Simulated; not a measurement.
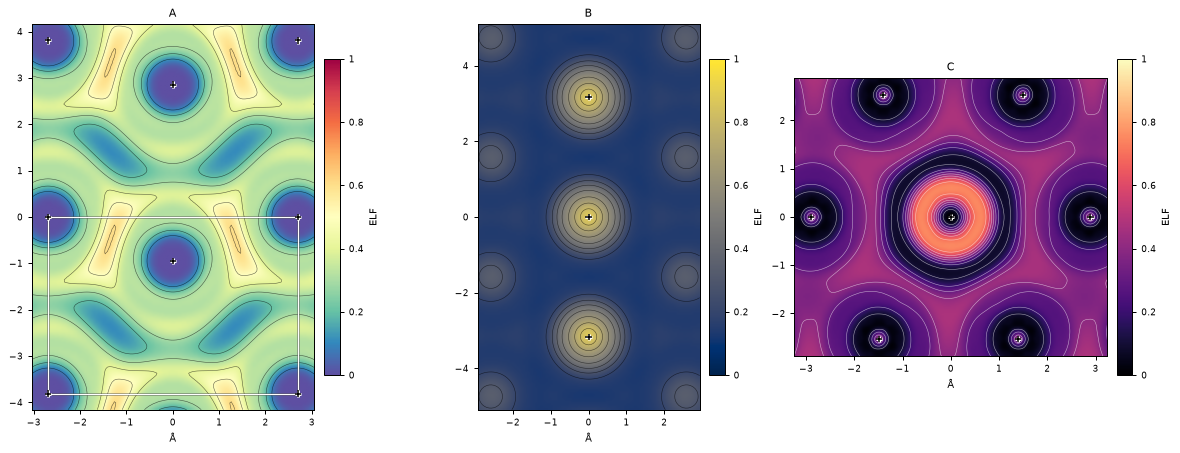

The electron localisation function of 3 systems, each on a plane through atoms (crosses mark nuclei in the plane).

Theory: DFT r2SCAN, scalar-relativistic, plane waves, PAW.

System 1: Sn, the (100) plane of the conventional cell. Space group I4₁/amd; a cell that goes back to a database of computed crystals (as listed there, or changed since), not necessarily the ambient phase; computed pressure about 4 GPa in this cell.

```
Sn
1.0
     5.38787    0.00000    0.00000
     0.00000    5.38787    0.00000
     0.00000    0.00000    3.80998
Sn
4
Direct
  0.00000 0.50000 0.25000
  0.50000 0.00000 0.75000
  0.00000 0.00000 0.00000
  0.50000 0.50000 0.50000
```

System 2: Ag, the (11̄0) plane of the conventional cell. Space group P6₃/mmc; changed on purpose from its base cell (strain +0.080 along x and y, +0.080 along z, atoms carried along); computed pressure about −13 GPa in this cell.

```
Ag
1.0
     3.16440    0.00000    0.00000
    -1.58220    2.74045    0.00000
     0.00000    0.00000    5.17320
Ag
2
Direct
  0.33333 0.66667 0.25000
  0.66667 0.33333 0.75000
```

System 3: ScGa$_{3}$, the (111) plane of the conventional cell. Space group P4/mmm; changed on purpose from its base cell (biaxial strain in the a-b plane, c and atoms relaxed: +2.0 %); computed pressure about −2 GPa in this cell.

```xyz
4
Lattice="4.1569 0.0000 0.0000 0.0000 4.1569 0.0000 0.0000 0.0000 4.0235" Properties=species:S:1:pos:R:3 pbc="T T T"
Sc    0.0000    0.0000    0.0000
Ga    0.0000    2.0785    2.0117
Ga    2.0785    0.0000    2.0117
Ga    2.0785    2.0785    0.0000
```

Q: Which map belongs to which system?

A: Panel A is system 1, Sn: the plane holds Sn. Sn–Sn (2.86 Å): the ELF peaks at about 0.60 between the atoms. Panel B is system 2, Ag: the plane holds Ag. Ag–Ag (3.16 Å): the ELF is about 0.10 at the midpoint: no shared electron pair shows on this line. Panel C is system 3, ScGa$_{3}$: the plane holds Sc and Ga. Sc–Ga (2.89 Å): the ELF is about 0.30 at the midpoint; no shared electron pair shows on this line.

Wall time of the runs: r2SCAN single point (2 runs, 2 atoms), 28 to 76 s each; r2SCAN cell relaxation (4 atoms), 5.3 min. They ran on one thread of Arm Neoverse V1. Launch command: `dft run input.yaml --threads 1 --pin off --max-ram 2560MiB --backend cpu --events-out ev --progress --plain --runs-dir out`. This isn't a like-for-like benchmark. The hosts were shared, and the program was a development build.
